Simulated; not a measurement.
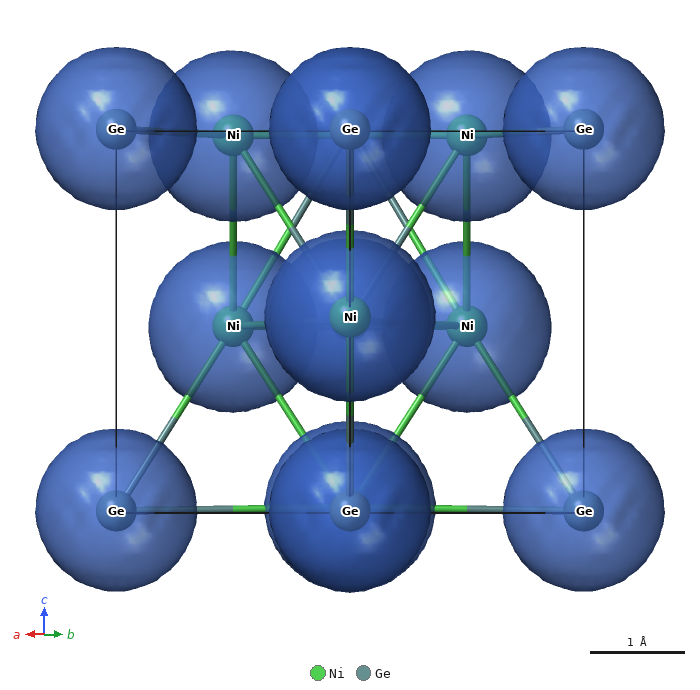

The picture shows: Ni3Ge. Isosurface of the valence pseudo-density at 0.6 e/Å³ (blue), seen along [110]. Sticks mark near contacts.

Space group P4mm; a cell that goes back to a database of computed crystals (as listed there, or changed since), not necessarily the ambient phase; not relaxed (largest force 2.0 eV/Å); computed pressure about 3 GPa in this cell; computed without spin polarisation.

All numbers below come from an electronic-structure code, DFT PBEsol, scalar-relativistic, plane waves, PAW.

> Which contacts does the surface bridge?

At this value the density breaks into separate islands; it holds about 85 % of the electrons treated as valence (semicore included). It bridges none of the near contacts. It is pinched off along the sampled Ni–Ni (2.37 Å), Ni–Ge (2.42 Å), Ni–Ni (2.49 Å) and Ni–Ge (2.49 Å) contacts. On the grid the lowest density along these lines, outside the cores, is 0.4 e/Å³ (Ni–Ni, 2.37 Å), 0.41 e/Å³ (Ni–Ge, 2.42 Å), 0.33 e/Å³ (Ni–Ni, 2.49 Å) and 0.35 e/Å³ (Ni–Ge, 2.49 Å).

> Does the calculation give a band gap?

It is metallic or semimetallic at this level of theory: no gap opens.

The PBEsol single point behind this (8 atoms in its input) took 32 s on 2 threads of AMD EPYC 9R45 (Zen 5), with a peak memory of 1.1 GiB. The command was `dft run input.yaml --threads 2 --pin off --max-ram 5120MiB --backend cpu --events-out ev --progress --plain --runs-dir out`. The host was shared, and the program was a development build.
